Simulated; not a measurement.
# Two runs on MoTe₂

System: MoTe₂ (P-6m2, 9 atoms in the cell).
Method of the first run: DFT LDA+D3(BJ), scalar-relativistic, plane waves, PAW, PAW set soft_1, no spin polarisation.

The structure derives from a Materials Project entry. Text and figures count atoms from 1; the logs count them from 0 in places.

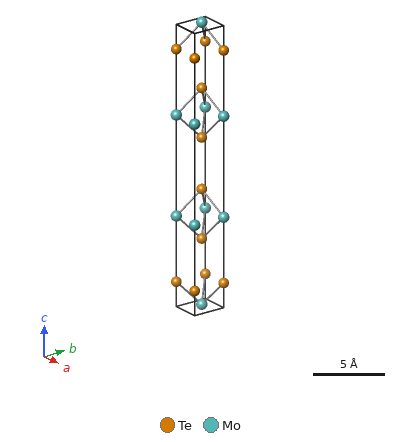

**Figure 1.** The starting structure (ball-and-stick view of the cell of the calculation, seen slightly off an axis).

## The input, the first run
```yaml
crystal:
  lattice:
    - [3.4122563216, 0.0, 0.0]
    - [-1.7061281608, 2.9551006587, 0.0]
    - [0.0, 0.0, 20.5903753493]
  atoms:
    - { symbol: Te, position: [0.0, 0.0, 0.9123215355] }
    - { symbol: Te, position: [0.3333333333, 0.6666666667, 0.5914128308] }
    - { symbol: Te, position: [0.3333333333, 0.6666666667, 0.2331556888] }
    - { symbol: Te, position: [0.3333333333, 0.6666666667, 0.7668443112] }
    - { symbol: Te, position: [0.3333333333, 0.6666666667, 0.4085871692] }
    - { symbol: Te, position: [0.0, 0.0, 0.0876784645] }
    - { symbol: Mo, position: [0.0, 0.0, 0.6790683637] }
    - { symbol: Mo, position: [0.0, 0.0, 0.3209316363] }
    - { symbol: Mo, position: [0.3333333333, 0.6666666667, 0.0] }
basis:
  ecutwfc: 420
kpoints:
  mp_grid: { grid: [12, 12, 2] }
hamiltonian:
  xc: lda
  pseudopotentials: { kind: paw, paw: { folder: soft_1 } }
  dispersion: d3bj
scf:
  occupations: { method: gaussian, width: 0.02 }
output:
  forces: true
  stress: true
  eigenvalues: true
  write_density: true
  write_potential: true
  elf: true
  volumetric_format: npy
relax:
  adjacent_minimum: "off"
  f_tol: 0.005
  max_steps: 80
  cell: { stress_tol: 0.05 }
```

Launched with:
```bash
dft run input.yaml --threads 4 --pin off --max-ram 8192MiB --backend cpu --events-out ev --progress --plain --runs-dir out
```

Hardware: 4 threads of Arm Neoverse V1, 24 GiB of memory available, shared host.

## Output, shortened to warnings, some set-up lines, iterations and results (the first run)
```
Warning: [file] the record states the generating functional pbe (its physics header spells it `PBE`), which answers neither for hamiltonian.xc's functional nor for the lda family's — results may be inconsistent (PPs are generated against a specific XC)
Warning: [file] the record states the generating functional pbe (its physics header spells it `PBE`), which answers neither for hamiltonian.xc's functional nor for the lda family's — results may be inconsistent (PPs are generated against a specific XC)
Warning: the engine holds no damping parameters fitted to this dispersion correction and functional, so the run takes those fitted to pbe (hamiltonian.dispersion, under Limitations)
Basis set: ecut = 420 eV, 4077 PW (Γ)
Symmetry: 12 space group operations
k-points: 38 of 288 (time reversal used)
Initial density: superposition of atomic densities (chi_scale 0.1, normalization cell, long waves kept (reshape's long-wave potential 0.02 eV rms))
[...]
SCF iter   1: F=—  HF=-55502.202065 eV  |F-HF|=—  |Δ(HF+E_count)|=         —  Δρ=5.45e-2  dr2=8.26e0  ethr=3.10e-3  ⟨swp⟩=6.6  Hψ=12006  notcnv=0  defer=5
SCF iter   2: F=—  HF=-55500.433419 eV  |F-HF|=—  |Δ(HF+E_count)|=    1.77e0  Δρ=2.03e-2  dr2=3.08e0  ethr=3.10e-3  ⟨swp⟩=2.9  Hψ=5547  notcnv=0  defer=225
SCF iter   3: F=—  HF=-55500.030767 eV  |F-HF|=—  |Δ(HF+E_count)|=   4.03e-1  Δρ=1.34e-2  dr2=5.30e-1  ethr=2.23e-3  ⟨swp⟩=2.3  Hψ=3822  notcnv=0  defer=225
SCF iter   4: F=—  HF=-55499.880983 eV  |F-HF|=—  |Δ(HF+E_count)|=   1.50e-1  Δρ=3.64e-3  dr2=5.50e-2  ethr=3.84e-4  ⟨swp⟩=2.1  Hψ=4362  notcnv=0  defer=224
SCF iter   5: F=—  HF=-55499.867186 eV  |F-HF|=—  |Δ(HF+E_count)|=   1.38e-2  Δρ=8.35e-4  dr2=3.55e-3  ethr=3.99e-5  ⟨swp⟩=2.5  Hψ=4151  notcnv=0  defer=224
[... 30 lines ...]
SCF iter   2: F=—  HF=-55499.866783 eV  |F-HF|=—  |Δ(HF+E_count)|=   4.09e-5  Δρ=1.77e-6  dr2=5.71e-10  ethr=1.00e-12  ⟨swp⟩=4.1  Hψ=9429  notcnv=0
SCF iter   3: F=—  HF=-55499.866783 eV  |F-HF|=—  |Δ(HF+E_count)|=   3.42e-9  Δρ=9.12e-7  dr2=1.41e-10  ethr=1.00e-12  ⟨swp⟩=1.5  Hψ=3181  notcnv=0
SCF iter   4: F=-55499.866783 eV  HF=-55499.866783 eV  |F-HF|=1.53e-10  |Δ(HF+E_count)|=   1.11e-9  Δρ=3.32e-7  dr2=2.99e-11  ethr=1.00e-12  ⟨swp⟩=7.5  Hψ=14286  notcnv=0
SCF 4 converged in 4 iterations: F = -55499.866783 eV  dr2 = 2.99e-11
relax step   4: F+E_penalty+E_count = -55499.86678327 eV  Δ(F+E_penalty+E_count) = +4.152e-6 eV  max|allowed force component| = 2.488e-3 eV/Å  Δτ_max = 0.0000 Å  P = +0.003 …
basis re-selected at this cell: Δ(F+E_penalty+E_count) = +4.152e-6 eV, ΔP = -0.000 GPa vs the last step (what re-selecting the basis moved, of the pressure what is left beyond the Pulay correction that the steps carried, after the strain that the cell walked since its last selection, with what the …
SCF converged after 4 iterations
Free energy (F): -55499.866783 eV
Harris-Foulkes:  -55499.866783 eV  (|F-HF|=1.53e-10)
Internal energy: -55499.866783 eV  (E = F + TS)
E sigma→0 (E₀):  -55499.866783 eV
Fermi energy:    14.015347 eV
--- Per-component energies (eV) ---
  E_band       = -1565.408071
  E_kinetic    = 2328.532712
  E_local      = -13209.027583  (includes V_loc(G=0)·N_el)
  E_nonlocal   = 898.622000
  E_hartree    = 6296.013970
  E_xc         = -1265.782779
  E_vxc        = -1284.226346  (∫ρ·V_xc dr)
  E_paw        = -36419.969240  (= ΣΔE_a)
  E_vpaw       = -2891.337300  (= ΣTr[D̂ρ^β])
  E_aug_tail   = 0.000578  (compensation charges beyond the density's cutoff)
  E_ewald      = -14128.502499
  E_disp       = -5.244241  (pairwise vdW)
  E_core_change = 5.490300  (= ΣΔE_core)
  E_smearing   = -0.000000  (= −TS)
  E_closure    = 0.000000  (closes the sum)
  Σ components = -55499.866783   (vs F -55499.866783, Δ=0.00e0)
--- Forces (eV/Å), atoms counted from 1 ---
  atom   1  Te     0.00000000     0.00000000     0.00248770
  atom   2  Te    -0.00000000    -0.00000000    -0.00183917
  atom   3  Te    -0.00000000    -0.00000000     0.00169117
  atom   4  Te    -0.00000000    -0.00000000    -0.00169117
  atom   5  Te     0.00000000    -0.00000000     0.00183917
  atom   6  Te     0.00000000     0.00000000    -0.00248770
  atom   7  Mo    -0.00000000     0.00000000    -0.00048413
  atom   8  Mo    -0.00000000     0.00000000     0.00048413
  atom   9  Mo    -0.00000000    -0.00000000     0.00000000
  max |Σ_I F_I| component: 4.63e-17 eV/Å
--- Stress (GPa, compression-positive) ---
       -0.001873       0.000000       0.000000
        0.000000      -0.001873       0.000000
        0.000000       0.000000       0.014097
  P = ⅓ Tr σ = 0.0035 GPa (0.035 kbar)
--- Relaxed structure (3 steps of the walk, 2 accepted, 1 SCFs on fresh bases) ---
  F+E_penalty+E_count = -55499.86678327 eV   max|allowed force component| = 2.488e-3 eV/Å   (the final SCF, on the basis selected at the relaxed cell)
[...]
```

The input of the second run differs as follows (lines with − go, lines with + come):
```diff
-basis:
-  ecutwfc: 420
+  hubbard: { sites: [{ species: Mo, l: d, u_eff: 5.0 }], double_counting: fll }
-  write_density: true
-  write_potential: true
-  elf: true
-  volumetric_format: npy
+accuracy: medium
```

What does this change do to the results?

The total energies belong to different models, so their difference says nothing on which is more stable or more accurate. The gap on the mesh goes from 0.44 to 0.32 eV. The volume per atom goes from 23.06 to 22.93 Å³. The SCF takes 45 iterations over all geometry steps against 32.

## Output, shortened to warnings, some set-up lines, iterations and results (the second run)
```
Warning: [file] the record states the generating functional pbe (its physics header spells it `PBE`), which answers neither for hamiltonian.xc's functional nor for the lda family's — results may be inconsistent (PPs are generated against a specific XC)
Warning: [file] the record states the generating functional pbe (its physics header spells it `PBE`), which answers neither for hamiltonian.xc's functional nor for the lda family's — results may be inconsistent (PPs are generated against a specific XC)
Warning: the engine holds no damping parameters fitted to this dispersion correction and functional, so the run takes those fitted to pbe (hamiltonian.dispersion, under Limitations)
Basis set: ecut = 420 eV, 4077 PW (Γ)
Symmetry: 12 space group operations
k-points: 38 of 288 (time reversal used)
Initial density: superposition of atomic densities (chi_scale 0.1, normalization cell, long waves of neutral atoms under a Hubbard term (reshape's long-wave potential 0.02 eV rms, cloud 2.92 Å wide))
[...]
SCF iter   1: F=—  HF=-55483.450665 eV  |F-HF|=—  |Δ(HF+E_count)|=         —  Δρ=5.43e-2  dr2=8.16e0  ethr=3.10e-3  ⟨swp⟩=6.6  Hψ=12002  notcnv=0  defer=5
SCF iter   2: F=—  HF=-55481.774757 eV  |F-HF|=—  |Δ(HF+E_count)|=    1.68e0  Δρ=2.04e-2  dr2=3.24e0  ethr=3.10e-3  ⟨swp⟩=2.9  Hψ=5528  notcnv=0  defer=225
SCF iter   3: F=—  HF=-55481.532310 eV  |F-HF|=—  |Δ(HF+E_count)|=   2.42e-1  Δρ=1.20e-2  dr2=6.99e-1  ethr=2.35e-3  ⟨swp⟩=2.3  Hψ=3671  notcnv=0  defer=225
SCF iter   4: F=—  HF=-55481.400152 eV  |F-HF|=—  |Δ(HF+E_count)|=   1.32e-1  Δρ=2.15e-3  dr2=1.63e-2  ethr=5.06e-4  ⟨swp⟩=2.7  Hψ=4306  notcnv=0  defer=225
SCF iter   5: F=—  HF=-55481.400067 eV  |F-HF|=—  |Δ(HF+E_count)|=   8.50e-5  Δρ=7.58e-4  dr2=2.35e-3  ethr=1.18e-5  ⟨swp⟩=2.1  Hψ=4440  notcnv=0  defer=225
[... 45 lines ...]
SCF iter   4: F=—  HF=-55481.403824 eV  |F-HF|=—  |Δ(HF+E_count)|=  3.35e-10  Δρ=5.07e-7  dr2=8.05e-10  ethr=5.34e-12  ⟨swp⟩=2.0  Hψ=3363  notcnv=0
SCF iter   5: F=—  HF=-55481.403824 eV  |F-HF|=—  |Δ(HF+E_count)|=  1.67e-10  Δρ=2.49e-7  dr2=4.78e-10  ethr=1.00e-12  ⟨swp⟩=2.0  Hψ=3517  notcnv=0
SCF iter   6: F=-55481.403824 eV  HF=-55481.403824 eV  |F-HF|=5.09e-11  |Δ(HF+E_count)|=  2.91e-11  Δρ=1.17e-7  dr2=8.51e-11  ethr=1.00e-12  ⟨swp⟩=3.4  Hψ=10408  notcnv=0
SCF 5 converged in 6 iterations: F = -55481.403824 eV  dr2 = 8.51e-11
relax step   5: F+E_penalty+E_count = -55481.40382390 eV  Δ(F+E_penalty+E_count) = +3.895e-4 eV  max|allowed force component| = 1.958e-3 eV/Å  Δτ_max = 0.0000 Å  P = -0.008 …
basis re-selected at this cell: Δ(F+E_penalty+E_count) = +3.895e-4 eV, ΔP = +0.000 GPa vs the last step (what re-selecting the basis moved, of the pressure what is left beyond the Pulay correction that the steps carried, after the strain that the cell walked since its last selection, with what the …
SCF converged after 6 iterations
Free energy (F): -55481.403824 eV
Harris-Foulkes:  -55481.403824 eV  (|F-HF|=5.09e-11)
Internal energy: -55481.403824 eV  (E = F + TS)
E sigma→0 (E₀):  -55481.403824 eV
Fermi energy:    14.037115 eV
--- Per-component energies (eV) ---
  E_band       = -1553.761862
  E_kinetic    = 2331.195921
  E_local      = -13198.336808  (includes V_loc(G=0)·N_el)
  E_nonlocal   = 899.728205
  E_hartree    = 6297.989234
  E_xc         = -1266.349914
  E_vxc        = -1284.997499  (∫ρ·V_xc dr)
  E_hubbard    = 18.418528  (on-site DFT+U / exact-exchange correction)
  E_vhub       = -5.404525  (the Hubbard potential's part of the band-sum identity)
  E_paw        = -36420.502092  (= ΣΔE_a)
  E_vpaw       = -2891.926736  (= ΣTr[D̂ρ^β])
  E_aug_tail   = 0.000581  (compensation charges beyond the density's cutoff)
  E_ewald      = -14143.762999
  E_disp       = -5.274780  (pairwise vdW)
  E_core_change = 5.490300  (= ΣΔE_core)
  E_smearing   = -0.000000  (= −TS)
  E_closure    = 0.000000  (closes the sum)
  Σ components = -55481.403824   (vs F -55481.403824, Δ=0.00e0)
--- Forces (eV/Å), atoms counted from 1 ---
  atom   1  Te    -0.00000000     0.00000000    -0.00181173
  atom   2  Te     0.00000000    -0.00000000     0.00066298
  atom   3  Te     0.00000000    -0.00000000    -0.00195818
  atom   4  Te     0.00000000    -0.00000000     0.00195818
  atom   5  Te    -0.00000000    -0.00000000    -0.00066298
  atom   6  Te    -0.00000000     0.00000000     0.00181173
  atom   7  Mo     0.00000000     0.00000000     0.00125784
  atom   8  Mo     0.00000000     0.00000000    -0.00125784
  atom   9  Mo     0.00000000    -0.00000000     0.00000000
  max |Σ_I F_I| component: 3.70e-17 eV/Å
--- Stress (GPa, compression-positive) ---
       -0.014237       0.000000       0.000000
       -0.000000      -0.014237       0.000000
        0.000000       0.000000       0.003571
  P = ⅓ Tr σ = -0.0083 GPa (-0.083 kbar)
Occupation matrices written to [file]
[...]
```

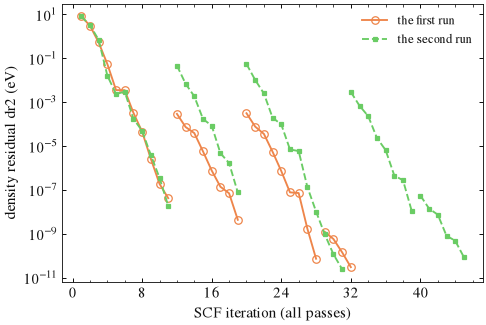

**Figure 2.** Convergence of the two runs: density residual dr2 against the SCF iteration. A break in a curve parts two SCF passes. The first run takes 32 iterations in all, and the second run takes 45.

## The two runs side by side

| quantity | the first run | the second run |
| --- | --- | --- |
| outcome | converged | converged |
| free energy per atom (eV) | −6166.6519 | −6164.6004 |
| gap on the mesh (eV) | 0.44 | 0.32 |
| pressure (GPa) | 0.00 | −0.01 |
| volume per atom (Å³) | 23.06 | 22.93 |
| largest force (eV/Å) | 0.002 | 0.002 |
| SCF iterations | 32 | 45 |
| irreducible k-points | 38 | 38 |
| wall time (shared host) | 89 s | 2 min |

For both runs: Warnings: the PAW datasets were made with another functional; the dispersion correction has no parameters fitted for this combination and takes those fitted for PBE.
